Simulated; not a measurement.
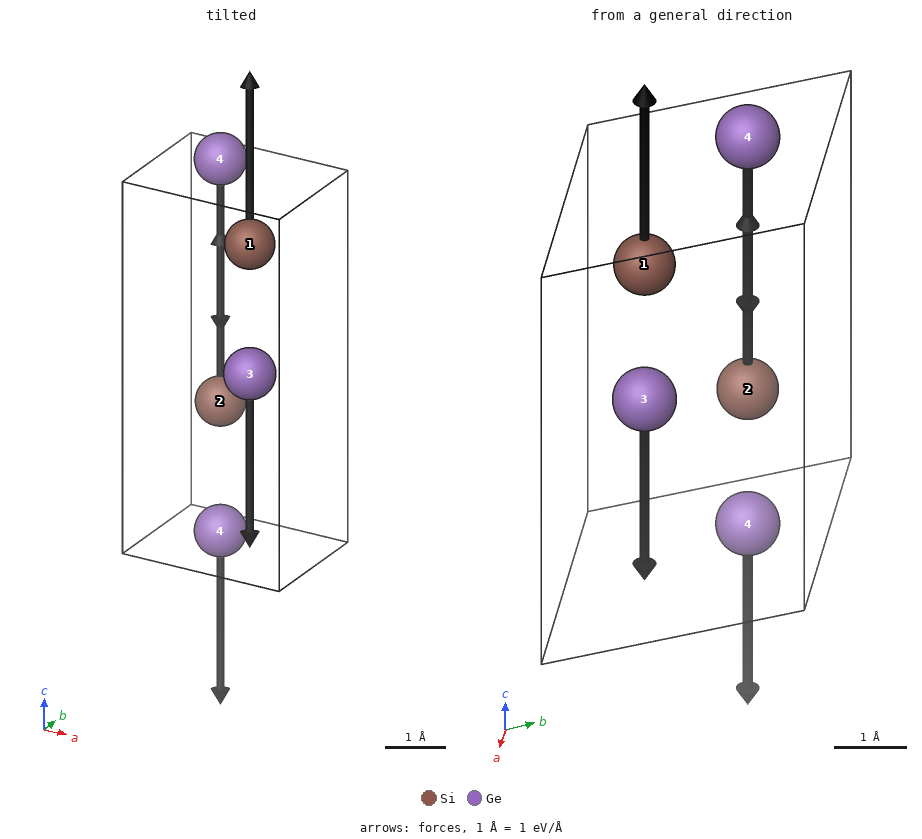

A spheres-only rendering, viewed slightly off an axis and from a general direction. The outline marks the simulation cell. The arrows are the computed forces on the atoms.

System: SiGe. Setup: DFT r2SCAN, scalar-relativistic, plane waves, PAW; plane waves up to 500 eV, a 12×12×4 mesh of k-points, Gaussian smearing of 0.05 eV, no spin polarisation.

Are the forces small enough to call this converged?

No. The atoms still feel forces of up to about 2.6 eV/Å, far above a usual threshold of 0.01 to 0.03 eV/Å.

Where is the maximum force, and how large is it?

Si1, Si2, Ge3 and Ge4, about 2.6 eV/Å.

What is the average force on each element?

Mean magnitudes: about Si 2.6 eV/Å, Ge 2.6 eV/Å.

The model was built from a structure listed in the Materials Project. The cell was then strained or its atoms displaced on purpose. It was the input of a calculation with the program.

The r2SCAN single point behind this (4 atoms in its input) took 11 s on 2 threads of AMD EPYC 7R32 (Zen 2), with a peak memory of 0.58 GiB. The host was shared, and the program was a development build.
